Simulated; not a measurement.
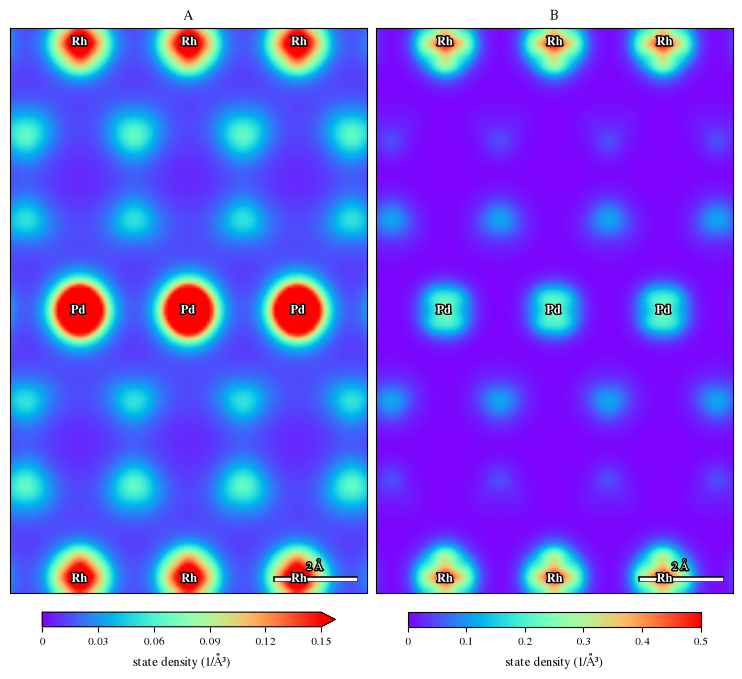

PdRh: densities of the states in two energy windows, on the (100) plane of the conventional cell.

Space group R-3m; the calculation finds a residual pressure of about −8 GPa at this fixed cell. The cell comes from a database of computed structures, not from a measurement.

The calculation used DFT r2SCAN, scalar-relativistic, plane waves, PAW.

The plotted fields are those of the smooth pseudo-waves, so they aren't physical inside the PAW spheres.

The windows, about the Fermi level, are −4.9 to −2.5 eV and 0.0 to +1.2 eV. Which panel shows which?

Panel A: −4.9 to −2.5 eV, the middle third of the occupied valence band, mainly Pd 4d (55 %) and Rh 4d (40 %).
Panel B: 0.0 to +1.2 eV, the empty states just over the Fermi level, mainly Rh 4d (65 %) and Pd 4d (30 %).
The characters are Löwdin shares on a minimal set of atomic orbitals.

Run time: 60 s on 1 thread of Arm Neoverse V1, with other jobs on the host, peak memory 0.85 GiB.
